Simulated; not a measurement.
System: TiSe₂ (space group P-3m1).

Computed with an electronic-structure code: plane-wave DFT, no spin polarisation; energies at scaled volumes of the given cell, shape and fractions fixed, counted from the fit's minimum, third-order Birch-Murnaghan fit. All runs: no spin polarisation.

| setting | value |
| --- | --- |
| k mesh | 9×9×5 |
| occupations | Fermi–Dirac |
| smearing width | 0.05 eV |
| potentials | built-in PAW |
| wave cutoff | 420 eV |
| density cutoff | 1680 eV |

Describe the result: the pressure against volume, with one curve for each functional. The cases: PBEsol + D4; PBE + D3(BJ).

The fitted equilibrium volumes, smallest first, are PBEsol + D4 20.727, PBE + D3(BJ) 21.221 Å³/atom. The fitted bulk moduli, smallest first, are PBE + D3(BJ) 86.3, PBEsol + D4 91.5 GPa. For PBEsol + D4, the pressure falls from 1.64 GPa at volume 20.37 Å³/atom to −7.59 GPa at 22.97 Å³/atom, and changes sign near 20.73 Å³/atom. For PBE + D3(BJ), the pressure falls from 3.84 GPa at volume 20.37 Å³/atom to −5.80 GPa at 22.97 Å³/atom, and changes sign near 21.22 Å³/atom.

PBEsol + D4:
```csv
volume (Å³/atom),pressure (GPa)
20.37,1.64
20.80,-0.33
21.24,-2.11
21.67,-3.71
22.10,-5.15
22.54,-6.44
22.97,-7.59
```

PBE + D3(BJ):
```csv
volume (Å³/atom),pressure (GPa)
20.37,3.84
20.80,1.78
21.24,-0.07
21.67,-1.73
22.10,-3.24
22.54,-4.59
22.97,-5.80
```

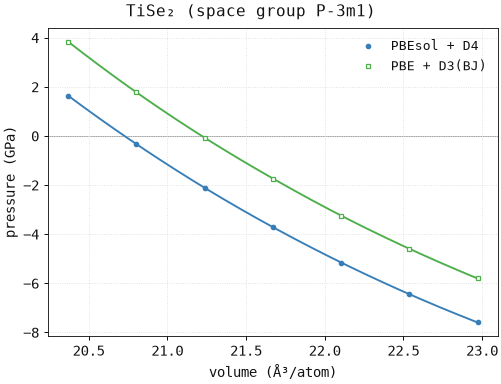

Keep in mind: the atomic fractions, and in a volume scan the shape, are frozen while scaling, which makes layered, chain and framework solids too stiff.

Wall times with 3 atoms in the input: PBE+D3(BJ) single point (7 runs), 1.2 to 1.9 s each; PBEsol+D4 single point (7 runs), 1.3 to 1.9 s each; PBE+D3(BJ) equation of state, 10 s; PBEsol+D4 equation of state, 11 s. They ran on 2 threads of Intel Xeon 6975P-C (Granite Rapids). Each time covers all that its run computed. The hosts were shared with other jobs. The program was a development build.
